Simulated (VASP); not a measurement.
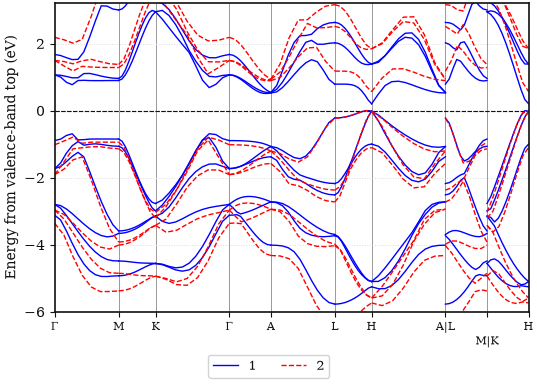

Band structures of Te, space group P3_121, 3 atoms in the cell (a = 4.454 Å, c = 5.924 Å (hexagonal axes)), by two methods on the same cell. Each is counted from its own valence-band top.

Q: Which curve is which? The methods: HSE06, PBE-EpsX.

A: 1 is PBE-EpsX; 2 is HSE06. PBE-EpsX gives a gap of 0.20 eV along the path and HSE06 gives a gap of 0.57 eV along the path.

Settings. PBE-EpsX: a hybrid whose share of exact exchange is set to 1/ε∞, VASP PAW PBE potentials, release 64 (Te), no spin polarisation, no spin-orbit coupling, 4×4×4 k mesh, 520 eV cutoff, Gaussian smearing of 0.02 eV (VASP 6.6.1). HSE06: VASP PAW PBE potentials, release 64 (Te), no spin polarisation, no spin-orbit coupling, 4×4×4 k mesh, 520 eV cutoff, Gaussian smearing of 0.02 eV (VASP).

The PAW data sets were made with another functional. The k mesh is thin for exact exchange. The cell was derived from a database entry in an earlier step, so it needn't be the measured one. Spin-orbit coupling is left out, which matters for Te.

Wall times with 3 atoms in the input: HSE06 band structure, 27 min; PBE-EpsX band structure, 29 min. They ran on one MPI rank of Intel Xeon 6975P-C (Granite Rapids). Launch command: `mpirun -np 1 vasp_std > vasp.out`. Each time covers all that its run computed. The hosts were shared with other jobs, which can slow a run.
